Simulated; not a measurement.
## W15S32: geometry relaxation (part 1 of 5)

- system: W15S32 (defect cell, 47 atoms in the cell)
- method: DFT PBE+D3(BJ), scalar-relativistic, plane waves, PAW, spin-polarised

The structure derives from a Materials Project entry. It belongs to a series of runs on one base structure; here: W vacancy (site c), charge +0, atoms relaxed at the host's cell.

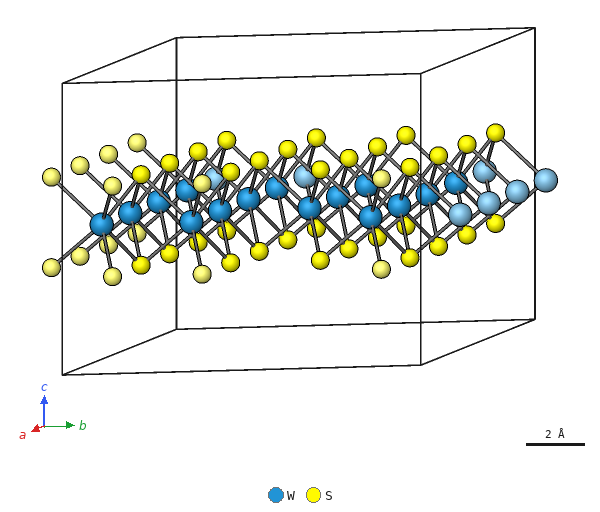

Figure 1. The structure as given in the input (ball-and-stick view of the cell of the calculation, with the vacuum cut short, seen slightly off an axis; neighbours outside the cell are drawn fainter). An atom can appear more than once, as a periodic image.

Key numbers:

- outcome: converged
- electrons treated: 402
- free energy: −184685.5724 eV
- Fermi energy: 0.553 eV
- gap on the k-point mesh: 0.35 eV
- net moment of the cell: 0.00 μB
- integrated absolute moment: 0.00 μB
- final volume: 2343.40 Å³
- largest force (length of the vector) at the end: 0.018 eV/Å
- hardware: 4 threads of Arm Neoverse V2, 24 GiB of memory available, shared host
- wall time: 11 min (CPU time 45 min)
- peak memory: 7.9 GiB

Remarks:

Notes on the run: starting moments were lost or changed; the exchange-correlation potential is rough where the density is thin. Spin–orbit coupling is left out, which matters for W.

The input:
```yaml
crystal:
  lattice:
    - [12.6388667674, 0.0, 0.0]
    - [-6.3194333837, -10.9455796956, 0.0]
    - [0.0, 0.0, -16.9394672175]
  atoms:
    - { symbol: W, position: [0.1666666667, 0.5833333333, 0.0] }
    - { symbol: W, position: [0.9166666667, 0.3333333333, 0.0] }
    - { symbol: W, position: [0.4166666667, 0.5833333333, 0.0] }
    - { symbol: W, position: [0.1666666667, 0.3333333333, 0.0] }
    - { symbol: W, position: [0.9166666667, 0.0833333333, 0.0] }
    - { symbol: W, position: [0.6666666667, 0.5833333333, 0.0] }
    - { symbol: W, position: [0.4166666667, 0.3333333333, 0.0] }
    - { symbol: W, position: [0.1666666667, 0.0833333333, 0.0] }
    - { symbol: W, position: [0.9166666667, 0.8333333333, 0.0] }
    - { symbol: W, position: [0.6666666667, 0.3333333333, 0.0] }
    - { symbol: W, position: [0.4166666667, 0.0833333333, 0.0] }
    - { symbol: W, position: [0.1666666667, 0.8333333333, 0.0] }
    - { symbol: W, position: [0.6666666667, 0.0833333333, 0.0] }
    - { symbol: W, position: [0.4166666667, 0.8333333333, 0.0] }
    - { symbol: W, position: [0.6666666667, 0.8333333333, 0.0] }
    - { symbol: S, position: [0.0833333333, 0.6666666667, 0.0930373794], spin: 0.333 }
    - { symbol: S, position: [0.3333333333, 0.6666666667, 0.0930373794] }
    - { symbol: S, position: [0.0833333333, 0.4166666667, 0.0930373794] }
    - { symbol: S, position: [0.5833333333, 0.6666666667, 0.0930373794] }
    - { symbol: S, position: [0.3333333333, 0.4166666667, 0.0930373794] }
    - { symbol: S, position: [0.0833333333, 0.1666666667, 0.0930373794] }
    - { symbol: S, position: [0.8333333333, 0.6666666667, 0.0930373794], spin: 0.333 }
    - { symbol: S, position: [0.5833333333, 0.4166666667, 0.0930373794] }
    - { symbol: S, position: [0.3333333333, 0.1666666667, 0.0930373794] }
    - { symbol: S, position: [0.0833333333, 0.9166666667, 0.0930373794] }
    - { symbol: S, position: [0.8333333333, 0.4166666667, 0.0930373794], spin: 0.333 }
    - { symbol: S, position: [0.5833333333, 0.1666666667, 0.0930373794] }
    - { symbol: S, position: [0.3333333333, 0.9166666667, 0.0930373794] }
    - { symbol: S, position: [0.8333333333, 0.1666666667, 0.0930373794] }
    - { symbol: S, position: [0.5833333333, 0.9166666667, 0.0930373794] }
    - { symbol: S, position: [0.8333333333, 0.9166666667, 0.0930373794] }
    - { symbol: S, position: [0.0833333333, 0.6666666667, 0.9069626206], spin: 0.333 }
    - { symbol: S, position: [0.3333333333, 0.6666666667, 0.9069626206] }
    - { symbol: S, position: [0.0833333333, 0.4166666667, 0.9069626206] }
    - { symbol: S, position: [0.5833333333, 0.6666666667, 0.9069626206] }
    - { symbol: S, position: [0.3333333333, 0.4166666667, 0.9069626206] }
    - { symbol: S, position: [0.0833333333, 0.1666666667, 0.9069626206] }
    - { symbol: S, position: [0.8333333333, 0.6666666667, 0.9069626206], spin: 0.333 }
    - { symbol: S, position: [0.5833333333, 0.4166666667, 0.9069626206] }
    - { symbol: S, position: [0.3333333333, 0.1666666667, 0.9069626206] }
    - { symbol: S, position: [0.0833333333, 0.9166666667, 0.9069626206] }
    - { symbol: S, position: [0.8333333333, 0.4166666667, 0.9069626206], spin: 0.333 }
    - { symbol: S, position: [0.5833333333, 0.1666666667, 0.9069626206] }
    - { symbol: S, position: [0.3333333333, 0.9166666667, 0.9069626206] }
    - { symbol: S, position: [0.8333333333, 0.1666666667, 0.9069626206] }
    - { symbol: S, position: [0.5833333333, 0.9166666667, 0.9069626206] }
    - { symbol: S, position: [0.8333333333, 0.9166666667, 0.9069626206] }
  host:
    lattice:
      - [3.1597166919, 0.0, 0.0]
      - [-1.5798583459, 2.7363949239, 0.0]
      - [0.0, 0.0, 16.9394672175]
    atoms:
      - { symbol: W, position: [0.3333333333, 0.6666666667, 0.0] }
      - { symbol: S, position: [0.6666666667, 0.3333333333, 0.9069626206] }
      - { symbol: S, position: [0.6666666667, 0.3333333333, 0.0930373794] }
basis:
  ecutwfc: 420
  xc_grid: 2
kpoints:
  mp_grid: { grid: [2, 2, 2], shift: [0.0, 0.0, 0.0] }
hamiltonian:
  xc: pbe
  dispersion: d3bj
scf:
  occupations: { method: gaussian, width: 0.01 }
output:
  forces: true
  stress: false
  eigenvalues: true
  populations: true
  charged_corrections:
    defect_position: [0.91666667, 0.58333333, 0.0]
    epsilon: [[5.6102, 0.0, 0.0], [0.0, 5.6102, 0.0], [0.0, 0.0, 1.4325]]
  write_density: true
  write_potential: true
  elf: true
  volumetric_format: npy
magnetization:
  spin_polarized: true
relax:
  adjacent_minimum: "off"
  f_tol: 0.025
  max_steps: 45
```

Launched with:
```bash
dft run input.yaml --threads 4 --pin off --max-ram 10240MiB --backend cpu --events-out ev --progress --plain --runs-dir out
```

What the program printed:
```
Engine: dft, aarch64-unknown-linux-gnu
Pseudopotentials: kind: paw
Pseudopotential: W, paw, valence charge 14, recommended cutoff 420 eV (normal), W.paw
Pseudopotential: S, paw, valence charge 6, recommended cutoff 420 eV (normal), S.paw
Functional definition: PBE
  parameter kappa = 0.804
  parameter beta = 0.06672455060314922
  exchange = pbe_x(kappa = kappa, mu = beta*pi^2/3)
  correlation = pbe_c(beta = beta)
Crystal: 47 atoms, lattice volume = 2343.401 Å³
Basis set: ecut = 420 eV, 45813 PW (Γ), exchange–correlation on 180×180×240 points (8 copies of the dense FFT grid, shifted against one another)
Bands: 249, of which v1, the nominal top of the filled ones, is band 201 counted from 1 (200 counted from 0)
Symmetry: 12 space group operations
Space group: P-6m2 (ITA 187), of the structure as read, at distance tolerance 1.3e-4 Å
Magnetic group: BNS 187.209 (UNI 1439), of the structure as read, at distance tolerance 1.3e-4 Å
k-points: 4 of 8
Non-local potential: W, projectors of the file, l = 0: 3, l = 1: 2, l = 2: 2, l = 3: 1
Non-local potential: S, projectors of the file, l = 0: 2, l = 1: 2, l = 2: 2
PAW form: soft (Blöchl's): semilocal exchange-correlation on the pseudo side does not see the compensation charge
PAW one-centre angular grid: W, 590 points (default); XC on 64 Gauss nodes
PAW one-centre angular grid: S, 110 points (default); XC on 64 Gauss nodes
Initial density: superposition of atomic densities (neutral atoms: chi_scale 0, normalization atom)
Starting moments: Σ|m| = 1.998 μB on 6 of 47 sites
Initial wavefunctions: pseudopotential atomic-orbital guess
Functional: x = pbe(κ = 0.804, μ = 0.2195149727645171), c = pbe(β = 0.06672455060314922)
SCF iter   1: F=—  HF=-184688.269037 eV  |F-HF|=—  |Δ(HF+E_count)|=         —  Δρ=1.42e-2 (↑1.38e-2 ↓1.42e-2)  dr2=2.09e1  dr2_m=3.69e-2  M=1.456 μB ∫|m|=1.529 μB  β_m=0.30  ethr=3.10e-3  ⟨swp⟩=7.5  Hψ=8726  notcnv=0  defer=62
Mixer restart at iter 1: flushing history
preconditioner: auto → LDOS  [metal: Δε(μ)=0.004 eV  Ē_g=8.528 eV  σ=0.010 eV  W_gap=0.20  n_scr=316 (ndim 8)  ℏωp=12.9 eV  f_vac=0.596  D(μ)=134.93/eV (n_scr^D=1348)]
spin=Collinear: LDOS preconditioning applied to the charge; magnetization (m = ρ↑ − ρ↓) channel mixes plain (no charge-response kernel on spin).
SCF iter   2: F=—  HF=-184686.157399 eV  |F-HF|=—  |Δ(HF+E_count)|=    2.11e0  Δρ=9.67e-3 (↑9.59e-3 ↓9.67e-3)  dr2=9.30e0  dr2_m=2.95e-2  M=0.693 μB ∫|m|=0.883 μB  β_m=0.51  ethr=3.10e-3  ⟨swp⟩=2.0  Hψ=2928  notcnv=0  defer=316
SCF iter   3: F=—  HF=-184685.658633 eV  |F-HF|=—  |Δ(HF+E_count)|=   4.99e-1  Δρ=4.42e-3 (↑4.42e-3 ↓4.08e-3)  dr2=2.83e0  dr2_m=1.27e-2  M=0.000 μB ∫|m|=0.394 μB  β_m=0.74  ethr=2.31e-3  ⟨swp⟩=2.2  Hψ=2968  notcnv=0  defer=316
SCF iter   4: F=—  HF=-184685.782187 eV  |F-HF|=—  |Δ(HF+E_count)|=   1.24e-1  Δρ=3.04e-3 (↑3.04e-3 ↓2.99e-3)  dr2=3.58e0  dr2_m=8.76e-4  M=0.000 μB ∫|m|=0.143 μB  β_m=0.57  ethr=7.03e-4  ⟨swp⟩=3.6  Hψ=3473  notcnv=0  defer=320
SCF iter   5: F=—  HF=-184685.381283 eV  |F-HF|=—  |Δ(HF+E_count)|=   4.01e-1  Δρ=1.04e-3 (↑9.40e-4 ↓1.04e-3)  dr2=2.47e-1  dr2_m=5.26e-4  M=0.000 μB ∫|m|=0.126 μB  β_m=0.54  ethr=7.03e-4  ⟨swp⟩=3.0  Hψ=2932  notcnv=0  defer=320
SCF iter   6: F=—  HF=-184685.373880 eV  |F-HF|=—  |Δ(HF+E_count)|=         —  Δρ=5.11e-4 (↑4.68e-4 ↓5.11e-4)  dr2=6.16e-2  dr2_m=3.59e-4  M=0.000 μB ∫|m|=0.073 μB  β_m=0.54  ethr=6.14e-5  ⟨swp⟩=3.5  Hψ=3270  notcnv=0  defer=316
SCF iter   7: F=—  HF=-184685.386190 eV  |F-HF|=—  |Δ(HF+E_count)|=   1.23e-2  Δρ=5.22e-4 (↑5.22e-4 ↓5.12e-4)  dr2=1.32e-1  dr2_m=7.76e-5  M=0.000 μB ∫|m|=0.043 μB  β_m=0.37  ethr=1.53e-5  ⟨swp⟩=3.6  Hψ=3121  notcnv=0  defer=316
SCF iter   8: F=—  HF=-184685.374654 eV  |F-HF|=—  |Δ(HF+E_count)|=   1.15e-2  Δρ=2.32e-4 (↑2.32e-4 ↓2.25e-4)  dr2=2.11e-2  dr2_m=6.02e-5  M=0.000 μB ∫|m|=0.039 μB  β_m=0.55  ethr=1.53e-5  ⟨swp⟩=3.0  Hψ=2261  notcnv=0  defer=316
SCF iter   9: F=—  HF=-184685.373284 eV  |F-HF|=—  |Δ(HF+E_count)|=   1.37e-3  Δρ=8.99e-5 (↑8.95e-5 ↓8.99e-5)  dr2=2.42e-3  dr2_m=2.68e-5  M=0.000 μB ∫|m|=0.026 μB  β_m=0.45  ethr=5.24e-6  ⟨swp⟩=2.4  Hψ=2969  notcnv=0  defer=316
SCF iter  10: F=—  HF=-184685.373121 eV  |F-HF|=—  |Δ(HF+E_count)|=   1.62e-4  Δρ=3.16e-5 (↑2.46e-5 ↓3.16e-5)  dr2=6.83e-5  dr2_m=9.21e-6  M=0.000 μB ∫|m|=0.017 μB  β_m=0.42  ethr=6.03e-7  ⟨swp⟩=2.0  Hψ=3056  notcnv=0  defer=316
SCF iter  11: F=—  HF=-184685.373137 eV  |F-HF|=—  |Δ(HF+E_count)|=   1.54e-5  Δρ=1.70e-5 (↑1.68e-5 ↓1.70e-5)  dr2=1.45e-5  dr2_m=3.66e-6  M=0.000 μB ∫|m|=0.012 μB  β_m=0.46  ethr=1.70e-8  ⟨swp⟩=3.1  Hψ=3340  notcnv=0  defer=316
SCF iter  12: F=—  HF=-184685.373150 eV  |F-HF|=—  |Δ(HF+E_count)|=   1.28e-5  Δρ=1.10e-5 (↑1.10e-5 ↓1.10e-5)  dr2=1.97e-5  dr2_m=1.19e-6  M=0.000 μB ∫|m|=0.007 μB  β_m=0.38  ethr=3.62e-9  ⟨swp⟩=2.0  Hψ=3071  notcnv=0  defer=316
SCF iter  13: F=—  HF=-184685.373151 eV  |F-HF|=—  |Δ(HF+E_count)|=   1.10e-6  Δρ=5.02e-6 (↑5.02e-6 ↓4.83e-6)  dr2=4.47e-7  dr2_m=3.82e-7  M=0.000 μB ∫|m|=0.004 μB  β_m=0.45  ethr=3.62e-9  ⟨swp⟩=2.0  Hψ=2836  notcnv=0  defer=316
SCF iter  14: F=—  HF=-184685.373152 eV  |F-HF|=—  |Δ(HF+E_count)|=   1.22e-6  Δρ=2.78e-6 (↑2.36e-6 ↓2.78e-6)  dr2=2.15e-7  dr2_m=1.01e-7  M=0.000 μB ∫|m|=0.002 μB  β_m=0.56  ethr=1.11e-10  ⟨swp⟩=18.6  Hψ=20405  notcnv=0
SCF iter  15: F=-184685.373152 eV  HF=-184685.373153 eV  |F-HF|=1.65e-7  |Δ(HF+E_count)|=   6.23e-7  Δρ=1.63e-6 (↑1.63e-6 ↓8.93e-7)  dr2=2.98e-7  dr2_m=1.32e-8  M=0.000 μB ∫|m|=0.001 μB  ethr=5.36e-11  ⟨swp⟩=10.6  Hψ=14534  notcnv=0
WARN: the starting moments were not kept: the SCF closed with an absolute magnetisation of 9.1e-4 μB, where they sum to 1.998 μB in size (6 sites). That is at most 0.1 of that sum. Measured as dr2_m measures the in/out step, that magnetisation stands 9.2e-9 eV from none, at or under the dr2_threshold of 1.6e-5 eV: it is no larger than a step whose dr2_m would equal this threshold. The system may hold no moment; this SCF shows only that its start led to no more than that. To try another start: raise the starting moments (crystal.atoms[].spin, magnetization.per_species, magnetization.initial_magnetization, or on a non-collinear deck that types none of these the spinor_matrix: blocks that start its atoms; where the total moment is fixed, keep their sum and leave initial_magnetization as it is; typed ones take the place of any that the run laid by itself, positive ones on a crystal's lanthanoids without a Hubbard term where scf.initial_density.shell_occupations: [] is typed) or, if the notice of its spin-set hold's release reads "site moments contracting" or "site moments show no strong build", lengthen the hold (scf.mixing.spin_hold: { on: { confirm: 4 } }). Each may lead to a state that holds a moment. A second SCF, from the converged charge density, with the starting moments and any scf.initial_density.shell_occupations laid on it anew, would have followed, and was not run: the deck does not ask for one (magnetization.retry_lost_moments is false, the default). To let it run, set magnetization.retry_lost_moments: true and run the deck again, where that key's refused combinations let it; where memory then withholds it, that run's warning says so.
SCF 1 converged in 15 iterations: F = -184685.373152 eV  dr2 = 2.98e-7
  greatest PAW one-centre occupation: 1.000 electrons in one spin orbital (limit 2), on the W atom at site 11 (counted from 0), in its partial waves of l = 0
relax step   1: F+E_penalty+E_count = -184685.37315238 eV  Δ(F+E_penalty+E_count) = +0.000e0 eV  max|allowed force component| = 1.006e0 eV/Å  Δτ_max = 0.0000 Å  (15 SCF iters, dr2 threshold 1.56e-5 eV, accepted)
Initial density: handed on by an earlier stage of this run
Starting moments: Σ|m| = 1.998 μB on 6 of 47 sites; this step starts from the density that it was given
Initial wavefunctions: those handed on with the density
iter 1 solved again at ethr=1.03e-4 eV; its pass at ethr=3.10e-3 eV (dr2=4.16e-1 eV) is discarded
SCF iter   1: F=—  HF=-184685.440223 eV  |F-HF|=—  |Δ(HF+E_count)|=         —  Δρ=2.01e-3 (↑1.98e-3 ↓2.01e-3)  dr2=4.25e-1  dr2_m=7.43e-4  M=0.000 μB ∫|m|=0.039 μB  β_m=0.30  ethr=1.03e-4  ⟨swp⟩=2.0  Hψ=7562  notcnv=0  defer=328
preconditioner: auto → Resta (q_TF=auto, 2.034 Å⁻¹)  ε∞=3.5  [insulator: Δε(μ)=0.411 eV  Ē_g=8.224 eV  σ=0.010 eV  W_gap=1.00  n_scr=316 (ndim 8)  ℏωp=12.9 eV  f_vac=0.607  D(μ)=0.00/eV (n_scr^D=0)  ε∞_Penn≈3.5  vacuum switching on, ρ_ref=4.9e-3 e/Å³]
spin=Collinear: Resta preconditioning applied to the charge; magnetization (m = ρ↑ − ρ↓) channel mixes plain (no charge-response kernel on spin).
SCF iter   2: F=—  HF=-184685.387095 eV  |F-HF|=—  |Δ(HF+E_count)|=   5.31e-2  Δρ=1.39e-3 (↑1.37e-3 ↓1.39e-3)  dr2=1.35e-1  dr2_m=3.96e-4  M=0.000 μB ∫|m|=0.033 μB  β_m=0.46  ethr=1.03e-4  ⟨swp⟩=2.5  Hψ=2042  notcnv=0  defer=328
SCF iter   3: F=—  HF=-184685.381125 eV  |F-HF|=—  |Δ(HF+E_count)|=   5.97e-3  Δρ=6.52e-4 (↑6.52e-4 ↓6.50e-4)  dr2=3.44e-2  dr2_m=1.29e-4  M=0.000 μB ∫|m|=0.018 μB  β_m=0.52  ethr=3.35e-5  ⟨swp⟩=3.0  Hψ=2976  notcnv=0  defer=328
SCF iter   4: F=—  HF=-184685.384349 eV  |F-HF|=—  |Δ(HF+E_count)|=   3.22e-3  Δρ=2.00e-4 (↑2.00e-4 ↓1.97e-4)  dr2=3.04e-3  dr2_m=1.98e-5  M=0.000 μB ∫|m|=0.008 μB  β_m=0.59  ethr=8.55e-6  ⟨swp⟩=2.8  Hψ=2990  notcnv=0  defer=328
SCF iter   5: F=—  HF=-184685.384678 eV  |F-HF|=—  |Δ(HF+E_count)|=   3.29e-4  Δρ=9.76e-5 (↑9.76e-5 ↓9.72e-5)  dr2=2.81e-3  dr2_m=3.25e-6  M=0.000 μB ∫|m|=0.003 μB  β_m=0.52  ethr=7.55e-7  ⟨swp⟩=2.0  Hψ=2928  notcnv=0  defer=328
SCF iter   6: F=—  HF=-184685.384441 eV  |F-HF|=—  |Δ(HF+E_count)|=   2.38e-4  Δρ=3.93e-5 (↑3.79e-5 ↓3.93e-5)  dr2=2.60e-4  dr2_m=1.09e-6  M=0.000 μB ∫|m|=0.002 μB  β_m=0.52  ethr=7.00e-7  ⟨swp⟩=2.0  Hψ=2724  notcnv=0  defer=328
SCF iter   7: F=-184685.384425 eV  HF=-184685.384447 eV  |F-HF|=2.20e-5  |Δ(HF+E_count)|=   6.10e-6  Δρ=1.75e-5 (↑1.73e-5 ↓1.75e-5)  dr2=3.87e-5  dr2_m=2.46e-7  M=0.000 μB ∫|m|=0.001 μB  ethr=1.57e-8  ⟨swp⟩=22.0  Hψ=22803  notcnv=0
the starting moments were not kept: the SCF closed with an absolute magnetisation of 1.0e-3 μB, where they sum to 1.998 μB in size (6 sites). That is at most 0.1 of that sum. Measured as dr2_m measures the in/out step, that magnetisation stands 2.7e-8 eV from none, at or under the dr2_threshold of 6.3e-5 eV: it is no larger than a step whose dr2_m would equal this threshold.
SCF 2 converged in 7 iterations: F = -184685.384425 eV  dr2 = 3.87e-5
relax step   2: F+E_penalty+E_count = -184685.38442460 eV  Δ(F+E_penalty+E_count) = -1.127e-2 eV  max|allowed force component| = 6.939e-1 eV/Å  Δτ_max = 0.0975 Å  (7 SCF iters, dr2 threshold 6.33e-5 eV, accepted)
```
